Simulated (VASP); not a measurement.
# Geometry relaxation of MnS (part 4 of 4)

The same run, continued: MnS (4 atoms in the cell); Kohn-Sham DFT of a periodic cell, LDA, VASP PAW LDA potentials, recommended, spin-polarised (VASP 6.6.1); cutoff 350 eV, 6×6×4 k-mesh, Gaussian smearing of 0.02 eV, collinear spins. The structure derives from an entry of the Crystallography Open Database.

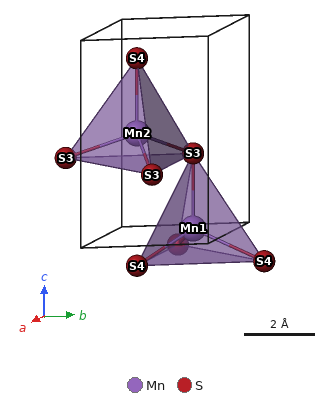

**Figure 1.** The geometry at step 14 of the log (polyhedral view of the cell of the calculation, seen slightly off an axis; polyhedra are completed across the faces of the cell; atoms are numbered from 1 in the order of the input).

## Trajectory as extended XYZ, continued
```
4
Lattice="3.7264 -0.0000 -0.0000 -1.8632 3.2272 0.0000 0.0000 0.0000 6.0449" Properties=species:S:1:pos:R:3:forces:R:3 step=11 energy=-30.55419
Mn    0.0000    2.1514    0.0705    0.0000   0.0000   0.0029
Mn    1.8632    1.0757    3.0930    0.0000   0.0000   0.0029
S     0.0000    2.1514    2.2568    0.0000   0.0000  -0.0029
S     1.8632    1.0757    5.2792    0.0000   0.0000  -0.0029
4
Lattice="3.7278 -0.0000 -0.0000 -1.8639 3.2284 0.0000 0.0000 0.0000 6.0410" Properties=species:S:1:pos:R:3:forces:R:3 step=12 energy=-30.55419
Mn    0.0000    2.1522    0.0698    0.0000   0.0000   0.0031
Mn    1.8639    1.0761    3.0903    0.0000   0.0000   0.0031
S     0.0000    2.1522    2.2560    0.0000   0.0000  -0.0031
S     1.8639    1.0761    5.2765    0.0000   0.0000  -0.0031
4
Lattice="3.7278 -0.0000 -0.0000 -1.8639 3.2283 0.0000 0.0000 0.0000 6.0410" Properties=species:S:1:pos:R:3:forces:R:3 step=13 energy=-30.55419
Mn    0.0000    2.1522    0.0701    0.0000   0.0000  -0.0027
Mn    1.8639    1.0761    3.0906    0.0000   0.0000  -0.0027
S     0.0000    2.1522    2.2556    0.0000   0.0000   0.0027
S     1.8639    1.0761    5.2761    0.0000   0.0000   0.0027
4
Lattice="3.7278 -0.0000 -0.0000 -1.8639 3.2284 0.0000 0.0000 0.0000 6.0410" Properties=species:S:1:pos:R:3:forces:R:3 step=14 energy=-30.55419
Mn    0.0000    2.1522    0.0700    0.0000   0.0000  -0.0002
Mn    1.8639    1.0761    3.0905    0.0000   0.0000  -0.0002
S     0.0000    2.1522    2.2558    0.0000   0.0000   0.0002
S     1.8639    1.0761    5.2763    0.0000   0.0000   0.0002
4
Lattice="3.7280 -0.0000 -0.0000 -1.8640 3.2285 0.0000 0.0000 0.0000 6.0416" Properties=species:S:1:pos:R:3:forces:R:3 step=15 energy=-30.55420
Mn    0.0000    2.1523    0.0702    0.0000   0.0000  -0.0026
Mn    1.8640    1.0762    3.0910    0.0000   0.0000  -0.0026
S     0.0000    2.1523    2.2558    0.0000   0.0000   0.0026
S     1.8640    1.0762    5.2766    0.0000   0.0000   0.0026
4
Lattice="3.7280 -0.0000 -0.0000 -1.8640 3.2285 0.0000 0.0000 0.0000 6.0416" Properties=species:S:1:pos:R:3:forces:R:3 step=16 energy=-30.55420
Mn    0.0000    2.1523    0.0702    0.0000   0.0000  -0.0029
Mn    1.8640    1.0762    3.0910    0.0000   0.0000  -0.0029
S     0.0000    2.1523    2.2558    0.0000   0.0000   0.0029
S     1.8640    1.0762    5.2766    0.0000   0.0000   0.0029
4
Lattice="3.7279 -0.0000 -0.0000 -1.8640 3.2285 0.0000 -0.0000 0.0000 6.0420" Properties=species:S:1:pos:R:3:forces:R:3 step=17 energy=-30.55420
Mn    0.0000    2.1523    0.0701    0.0000   0.0000   0.0001
Mn    1.8640    1.0762    3.0911    0.0000   0.0000   0.0001
S     0.0000    2.1523    2.2561    0.0000   0.0000  -0.0001
S     1.8640    1.0762    5.2771    0.0000   0.0000  -0.0001
```

This output came from the following input.

## INCAR
```
PREC = Accurate
ENCUT = 350
EDIFF = 1E-7
ISMEAR = 0
SIGMA = 0.02
LREAL = False
LASPH = True
NELM = 120
ALGO = Normal
ISIF = 3
LWAVE = False
LCHARG = False
ISPIN = 2
MAGMOM = 5 -5 0 0
LORBIT = 11
LMAXMIX = 4
IBRION = 2
NSW = 80
EDIFFG = -0.002
```

## KPOINTS
```
regular mesh
0
Gamma
  6 6 4
```

## POSCAR
```
MnS                                     
1.0
    3.7076418944      0.0000000000     -0.0000000000
   -1.8538209472      3.2109120723     -0.0000000000
   -0.0000000000     -0.0000000000      6.0175813385
  Mn              S             
     2     2
Direct
     0.3333333300000021    0.6666666699999979    0.0109005806915684
     0.6666666699999979    0.3333333300000021    0.5109005806915686
     0.3333333300000021    0.6666666699999979    0.3740994193084297
     0.6666666699999979    0.3333333300000021    0.8740994193084294
```

Command:
```bash
cat potpaw_LDA.64/Mn_pv/POTCAR potpaw_LDA.64/S/POTCAR > POTCAR
mpirun -np 1 vasp_std > vasp.out
```

## Results in brief

```json
{"quantity": "outcome", "value": "converged"}
{"quantity": "space group (tolerance 0.01 Å)", "value": "P6₃mc (186)"}
{"quantity": "electrons treated", "value": "38"}
{"quantity": "free energy", "value": "−30.5542 eV"}
{"quantity": "Fermi energy", "value": "5.662 eV"}
{"quantity": "gap on the k-point mesh", "value": "0.02 eV"}
{"quantity": "net moment of the cell", "value": "0.00 μB"}
{"quantity": "pressure", "value": "0.00 GPa"}
{"quantity": "final volume", "value": "72.72 Å³"}
{"quantity": "largest force (length of the vector) at the end", "value": "under 0.001 eV/Å"}
{"quantity": "final cell", "value": "a = 3.728 Å, b = 3.728 Å, c = 6.042 Å, α = 90.00°, β = 90.00°, γ = 120.00°"}
{"quantity": "hardware", "value": "1 thread of Intel Xeon (Granite Rapids), 64 GiB of memory available, shared host"}
{"quantity": "wall time", "value": "2.2 min"}
{"quantity": "peak memory", "value": "0.16 GiB"}
```
